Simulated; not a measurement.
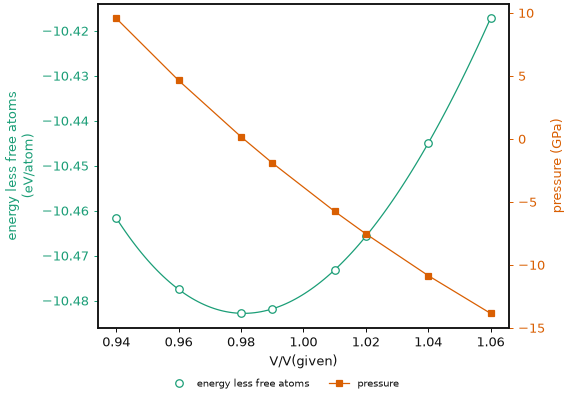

Figure. Energy less free atoms and pressure against V/V(given) for Ta, space group Im-3m (No. 229).

V(given) is 18.01 Å³/atom.

A third-order Birch–Murnaghan fit gives V0 = 17.67 Å³/atom, B0 = 207 GPa and B′ = 3.9. The energy less free atoms is −10.4616 eV/atom at V/V(given) 0.94 and −10.4172 eV/atom at 1.06; the lowest computed point is at V/V(given) 0.98 (−10.4828 eV/atom), and no other minimum shows. The pressure falls from 9.6 GPa at V/V(given) 0.94 to −13.8 GPa at 1.06, and changes sign near 0.98.

How it was computed, with an electronic-structure code: periodic Kohn-Sham DFT of a crystal at fixed atoms, scaled to the stated factor times the given cell; pressure positive in compression, energy less spherical unpolarised free atoms. Level: PBEsol.

- method: all-electron LAPW
- relativity: scalar
- k mesh: 17×17×17
- occupations: Fermi–Dirac
- smearing width: 0.08 eV
- basis error target: 0.5 (meV/atom)
- nucleus: Gaussian

Cell as given: a = 2.860 Å, b = 2.860 Å, c = 2.860 Å, α = 109.47°, β = 109.47°, γ = 109.47°; 1 atom.

Caveats: no spin-orbit coupling on heavy atoms.

Time and hardware: 8 timed runs behind this needed 22 to 25 s of wall time each (median 24 s), on one thread of Arm Neoverse V2. Launch command: `dft run input.yaml --threads 1 --pin off --max-ram 3072MiB --backend cpu --events-out ev --progress --plain --runs-dir out`. The hosts were shared, so the times are rough. The program was a development build.
